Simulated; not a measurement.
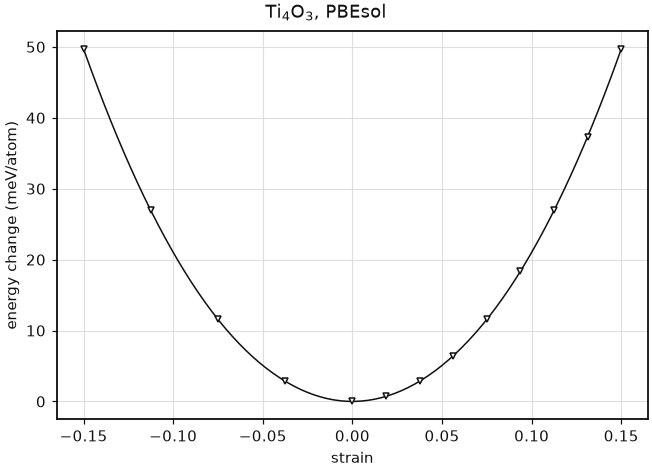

Calculation: homogeneous strain of a crystal along one Voigt pattern with engineering shear, fractional coordinates fixed, by plane-wave density functional theory with PAW datasets, free energies less that of the undisturbed cell; scalar-relativistic. Level: PBEsol, no spin polarisation.

- wave cutoff: 420 eV
- k mesh: 14×14×14
- occupations: Gaussian
- smearing width: 0.15 eV
- k shift: (0, 0, 0) (mesh steps)
- start: relaxed
- strain pattern: (0, 0, 0, 0, 1, 0) (xx yy zz yz xz xy with engineering shear)

The given structure:
```yaml
crystal:
  lattice:
    - [-2.10587, 2.10587, 4.10402]
    - [2.10587, -2.10587, 4.10402]
    - [2.10587, 2.10587, -4.10402]
  atoms:
    - { symbol: Ti, position: [0.00000, 0.50000, 0.50000] }
    - { symbol: Ti, position: [0.25988, 0.25988, 0.00000] }
    - { symbol: Ti, position: [0.50000, 0.00000, 0.50000] }
    - { symbol: Ti, position: [0.74012, 0.74012, 0.00000] }
    - { symbol: O, position: [0.75000, 0.25000, 0.50000] }
    - { symbol: O, position: [0.00000, 0.00000, 0.00000] }
    - { symbol: O, position: [0.25000, 0.75000, 0.50000] }
```

**Figure.** Energy change against strain for Ti₄O₃, space group I4/mmm (No. 139).

The points at strain −0.1125, −0.0375, 0.075 and 0.15 follow from computed ones by symmetry.

The energy rises on both sides of the starting structure, which is therefore the lowest of these points. The energy change is 49.71 meV/atom at strain −0.1500 and 49.71 meV/atom at 0.1500; the lowest computed point is at strain 0.0000 (0.00 meV/atom). The slope of stress against strain at the start, which at zero pressure is the clamped-ion constant C55, is 62.4 GPa. The tensile stress at start is 0 GPa.

Limits of the calculation: no spin polarisation, a magnetic state may lie lower.

Time and hardware: 9 of the runs behind this (PBEsol single point; inputs of 7 atoms) took 9.9 to 42 s of wall time each (median 31 s), on 2 threads of Intel Xeon 6975P-C (Granite Rapids). Launch command: `dft run input.yaml --threads 2 --pin off --max-ram 5120MiB --backend cpu --events-out ev --progress --plain --runs-dir out`. The hosts were shared, so the times are rough. The program was a development build.
